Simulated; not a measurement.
# Calculations on Ga₉N₇

## 1. Relaxation

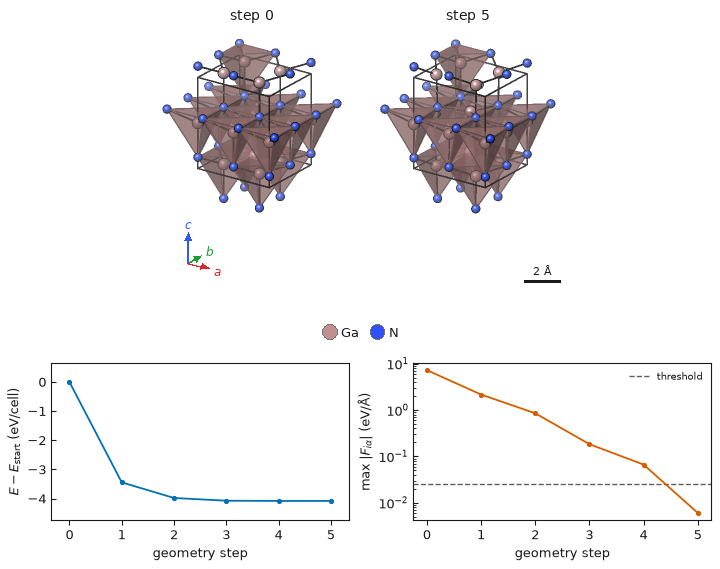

First and last geometry of a relaxation of a defect cell of composition Ga$_{9}$N$_{7}$, with the history of the run. The picture is a polyhedral view of the cell of the calculation, reduced to other axes (origin shifted), seen slightly off an axis. Lengths and directions refer to the drawn axes.

Case: Ga on a N site (b), charge +0, atoms relaxed at the host's cell.

Computed with DFT PBE, scalar-relativistic, plane waves, PAW. (plane-wave cutoff 420 eV; k-point mesh 3 × 3 × 3; occupations gaussian; smearing width 0.01 eV; no spin polarisation; atoms relaxed in a fixed cell; force threshold 0.025 eV/Å; at most 45 steps)

Question: What do the curves and the structures tell?

Answer: It converged. After 5 geometry steps the energy has fallen by 4.080 eV per cell of the calculation. The largest force component goes from 7.3 to 0.006 eV/Å. The atom that moves furthest is a Ga atom (0.55 Å along +c). Largest moves by element: Ga 0.55 Å, N 0.13 Å. The cell doesn't change. Some distances before and after: Ga–Ga 1.967 → 2.284 Å, Ga–N 1.975 → 1.893 Å, Ga–N 1.975 → 1.935 Å, Ga–N 1.967 → 1.987 Å. Among the angles between lasting bonds that change: Ga–Ga–N 109.2° → 92.4°, Ga–N–Ga 109.2° → 94.5°, Ga–N–Ga 109.8° → 96.2°. The run took 53 s on 4 threads of Arm Neoverse N1 (shared host), peak memory 0.68 GiB.

Limits of the set-up: the k-point mesh may be coarse for a cell with partly filled bands; the periodic images lie only 5.2 Å apart, so the values are limited by the cell's size.

## 2. Relaxation

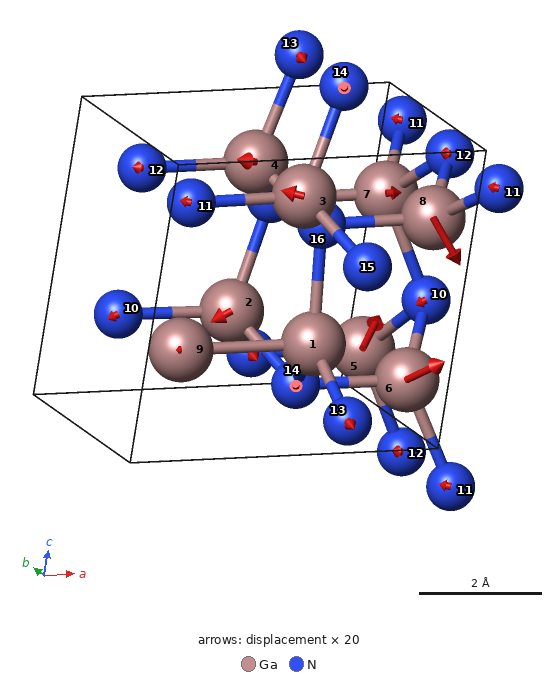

This is a relaxation of a defect cell of composition Ga9N7 (cell charge −2). The starting structure is drawn; red arrows show the displacements, 20 times their true length.

The picture is a ball-and-stick view of the cell of the calculation, seen slightly off an axis.

Case: Ga on a N site (b), charge -2, atoms relaxed at the host's cell.

All numbers below come from DFT PBE, scalar-relativistic, plane waves, PAW.

Input file:
```yaml
crystal:
  lattice:
    - [0.0, 0.0, -5.2431684262]
    - [6.4367416346, 1.0e-10, 0.0]
    - [-3.2183708173, -5.5743817732, 0.0]
  atoms:
    - { symbol: Ga, position: [0.595262812, 0.1666666667, 0.3333333333] }
    - { symbol: Ga, position: [0.4868278878, 0.666757858, 0.333515716] }
    - { symbol: Ga, position: [0.4868278878, 0.166484284, 0.833242142] }
    - { symbol: Ga, position: [0.4868278878, 0.666757858, 0.833242142] }
    - { symbol: Ga, position: [-0.0154418815, 0.8041826281, 0.152091314] }
    - { symbol: Ga, position: [-0.0154418815, 0.347908686, 0.152091314] }
    - { symbol: Ga, position: [-0.0114278534, 0.8333333333, 0.6666666667] }
    - { symbol: Ga, position: [-0.0154418815, 0.347908686, 0.6958173719] }
    - { symbol: Ga, position: [0.165144586, 0.1666666667, 0.3333333333] }
    - { symbol: "N", position: [0.1187084159, 0.6697910733, 0.3395821466] }
    - { symbol: "N", position: [0.1187084159, 0.1604178534, 0.8302089267] }
    - { symbol: "N", position: [0.1187084159, 0.6697910733, 0.8302089267] }
    - { symbol: "N", position: [0.6221947532, 0.8087602048, 0.1543801024] }
    - { symbol: "N", position: [0.6221947532, 0.3456198976, 0.1543801024] }
    - { symbol: "N", position: [0.6141529292, 0.8333333333, 0.6666666667] }
    - { symbol: "N", position: [0.6221947532, 0.3456198976, 0.6912397952] }
  host:
    lattice:
      - [3.2183708173, 0.0, 0.0]
      - [-1.6091854087, 2.7871908866, 0.0]
      - [0.0, 0.0, 5.2431684262]
    atoms:
      - { symbol: Ga, position: [0.6666666667, 0.3333333333, 0.4991348648] }
      - { symbol: Ga, position: [0.3333333333, 0.6666666667, 0.9991348648] }
      - { symbol: "N", position: [0.6666666667, 0.3333333333, 0.8758651352] }
      - { symbol: "N", position: [0.3333333333, 0.6666666667, 0.3758651352] }
total_charge: -2
basis:
  ecutwfc: 420
  xc_grid: 2
kpoints:
  mp_grid: { grid: [3, 3, 3], shift: [0.0, 0.0, 0.0] }
hamiltonian:
  xc: pbe
scf:
  occupations: { method: gaussian, width: 0.01 }
output:
  forces: true
  stress: false
  eigenvalues: true
  charged_corrections:
    defect_position: [0.12413486, 0.16666667, 0.33333333]
    epsilon: [[10.4928, 0.0, 0.0], [0.0, 10.4928, 0.0], [0.0, 0.0, 11.6882]]
relax:
  adjacent_minimum: "off"
  f_tol: 0.025
  max_steps: 45
```

Command:
```bash
dft run input.yaml --threads 4 --pin off --max-ram 8192MiB --backend cpu --events-out ev --progress --plain --runs-dir out
```

> Which element moves most?

Gallium: up to 0.048 Å, against 0.011 Å for nitrogen.

> Describe the change and its energy.

The energy falls by 0.110 eV per cell of the calculation in 3 geometry steps. The largest force component goes from 1 to 0.013 eV/Å. The largest moves, 0.048 Å, are those of Ga5, Ga6 and Ga8. Ga8 goes along [1 −1 −2]. By element the largest moves are Ga 0.048 Å, N 0.011 Å. The lattice vectors keep their values. Among the contacts that change: Ga5–Ga9 2.231 → 2.182 Å, Ga5–N13 1.900 → 1.920 Å, Ga7–N15 1.963 → 1.979 Å, Ga2–N15 1.973 → 1.987 Å. Bond angles that change, for instance: Ga5–N10–Ga6 98.7° → 101.9°.

Limits of the set-up: the k-point mesh may be coarse for a cell with partly filled bands; the periodic images lie only 5.2 Å apart, so the values are limited by the cell's size; the cell is charged, on a uniform background, and energies carry no finite-size correction.

## 3. Defect

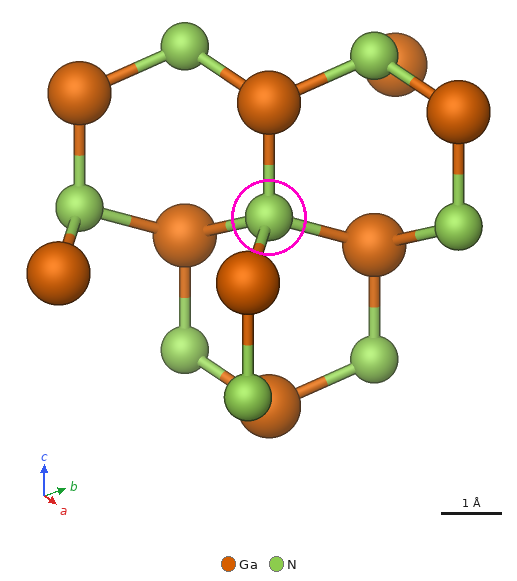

Perfect GaN. Style: ball-and-stick. Shown: the atoms within 4.0 Å of one point, in a slice 4.2 Å thick across the line of sight, slightly off an axis.

Computed with DFT PBE, scalar-relativistic, plane waves, PAW. (plane-wave cutoff 420 eV; k-point mesh 3 × 3 × 3; occupations gaussian; smearing width 0.01 eV; no spin polarisation) The cell is small and the k-mesh coarse, so the numbers are rough. The axes drawn are those of the host's conventional cell.

A nitrogen atom is replaced by gallium at the ringed place, in charge state 0. The supercell has 16 sites, and the atoms are relaxed at the host's cell.

### Predict the relaxed surroundings of the defect.

In the host the N atom has 4 Ga at 1.97 to 1.98 Å; the Ga atom ends with 4 Ga at 2.28 Å. Of the host's atoms, a gallium atom moves furthest from its site, by 0.59 Å. The Ga atom itself moves about 0.28 Å from where it was put, the exact value depending on how a shift of the host is counted. Relaxing the atoms from the host's sites lowers the energy by 4.08 eV. At a tolerance of 0.02 Å the relaxed supercell has space group P3m1.

The relaxed defect, seen from the same direction:

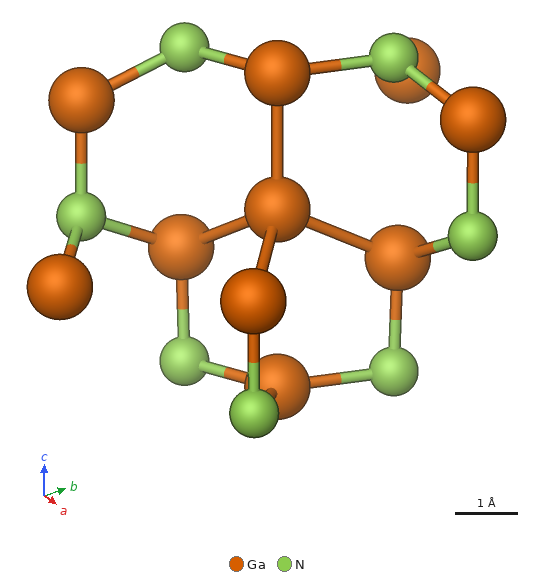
